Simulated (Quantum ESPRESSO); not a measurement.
**Energy of Mn along an even scaling of the cell**

System: Mn (P6₃/mmc, 2 atoms in the cell).
Method: Kohn-Sham DFT of a periodic cell, LDA, GBRV 1.5 LDA, spin-polarised (Quantum ESPRESSO 7.5).

The 7 runs differ only in the geometry, by an even scaling of the cell at fixed fractional positions. The structure derives from a Materials Project entry.

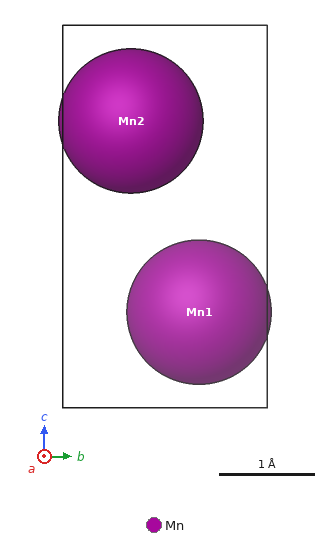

Figure 1. The structure of run 4 (spheres-only view of the cell of the calculation, along the a axis; atoms are numbered from 1 in the order of the input). An atom can appear more than once, as a periodic image.

## Input of run 4
```
&CONTROL
  calculation = 'scf'
  prefix = 'pwscf'
  outdir = './tmp'
  pseudo_dir = './pseudo'
  tstress = .true.
  disk_io = 'nowf'
/
&SYSTEM
  ibrav = 0
  nat = 2
  ntyp = 1
  ecutwfc = 45
  ecutrho = 360
  nbnd = 25
  occupations = 'smearing'
  smearing = 'fd'
  degauss = 0.00367493
  nspin = 2
  starting_magnetization(1) = 0.2667
/
&ELECTRONS
  conv_thr = 4d-10
  electron_maxstep = 120
  mixing_beta = 0.3
/
ATOMIC_SPECIES
Mn    54.9380 mn_lda_v1.5.uspp.F.UPF
CELL_PARAMETERS angstrom
   2.4836457705    0.0000000000    0.0000000000
  -1.2418228853    2.1509003313    0.0000000000
   0.0000000000    0.0000000000    4.0261950000
ATOMIC_POSITIONS crystal
Mn     0.3333333333    0.6666666667    0.2500000000
Mn     0.6666666667    0.3333333333    0.7500000000
K_POINTS automatic
12 12 7 0 0 0
```

Command:
```bash
OMP_NUM_THREADS=1 mpirun -n 2 pw.x -nk 2 -in pw.in > pw.out
```

Run 3 differs from it as follows:
```diff
-   2.4836457705    0.0000000000    0.0000000000
-  -1.2418228853    2.1509003313    0.0000000000
-   0.0000000000    0.0000000000    4.0261950000
+   2.4669765047    0.0000000000    0.0000000000
+  -1.2334882524    2.1364643236    0.0000000000
+   0.0000000000    0.0000000000    3.9991727429
```

## Results, with one run withheld

| run | volume per atom (Å³) | free energy per atom, from the lowest run given (meV) | pressure (GPa) |
| --- | --- | --- | --- |
| 1 | 10.109 | 0.00 | −2.09 |
| 2 | 10.324 | 6.76 | −8.63 |
| 3 | 10.539 | ? | ? |
| 4 | 10.754 | 44.14 | −19.57 |
| 5 | 10.969 | 73.08 | −24.18 |
| 6 | 11.184 | 107.85 | −28.30 |
| 7 | 11.399 | 147.82 | −31.93 |

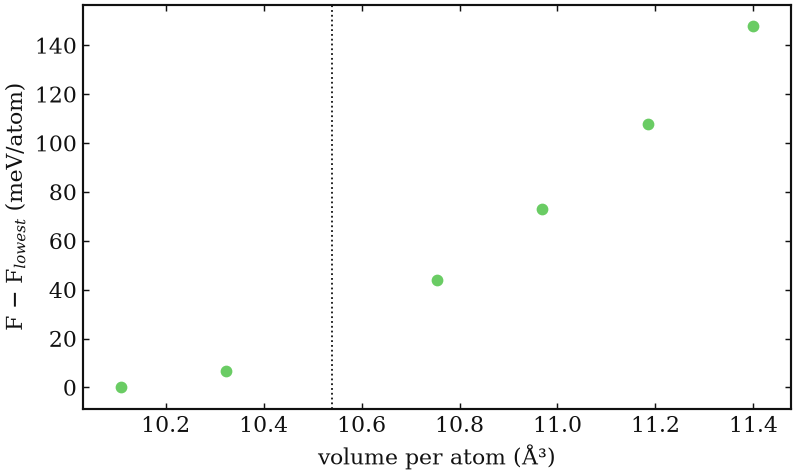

Figure 2. Free energy per atom of the runs given; the dotted line marks run 3.

Fit the runs given and predict run 3.

A cubic polynomial in V^(−2/3) (the Birch–Murnaghan form), fitted to the 6 runs given, misses them by at most 0.01 meV per atom. With x = V^(−2/3) − 0.20500 Å⁻², it reads F = 46.548 − 9672.2 x + 4.9458e+05 x² + 5.0193e+05 x³ (meV per atom). At run 3 it gives 21.77 meV per atom, and the run itself gives 21.75. The slope of the fit gives a pressure −dF/dV of −14.04 GPa there, and the run prints −14.38 GPa. The two needn't agree exactly: the fit is approximate, and the printed stress carries an error of its own. The fit has no minimum inside this range.

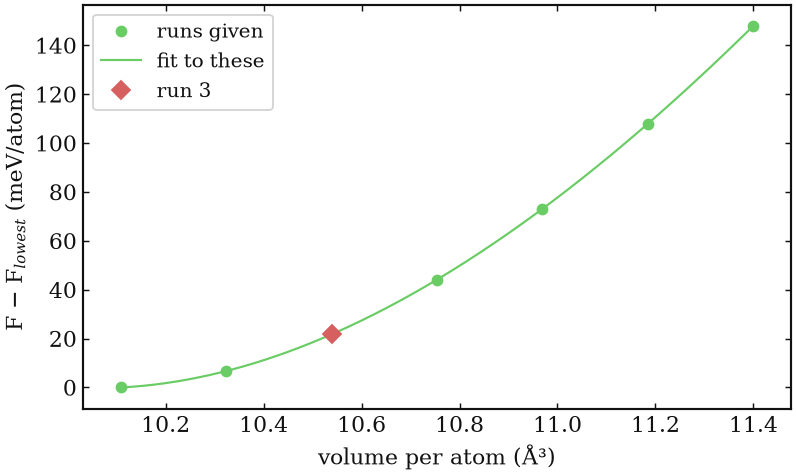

Figure 3. The fit and the withheld run.

## Some lines of the output (run 3)
```
[...]
     total energy              =    -422.37331962 Ry
     total energy              =    -422.39370878 Ry
     total energy              =    -422.39420994 Ry
     total energy              =    -422.39476482 Ry
     total energy              =    -422.39529345 Ry
     total energy              =    -422.39536015 Ry
     total energy              =    -422.39536516 Ry
     total energy              =    -422.39536522 Ry
     total energy              =    -422.39536526 Ry
     the Fermi energy is    20.0995 ev
!    total energy              =    -422.39536526 Ry
     The total energy is F=E-TS. E is the sum of the following terms:
     Computing stress (Cartesian axis) and pressure
          total   stress  (Ry/bohr**3)                   (kbar)     P=     -143.85
```

Run times: 7 timed runs behind this (LDA single point; inputs of 2 atoms) took 17 to 33 s of wall time each (median 29 s), on 2 MPI ranks of Intel Xeon Platinum 8488C (Sapphire Rapids). The hosts were shared with other jobs.
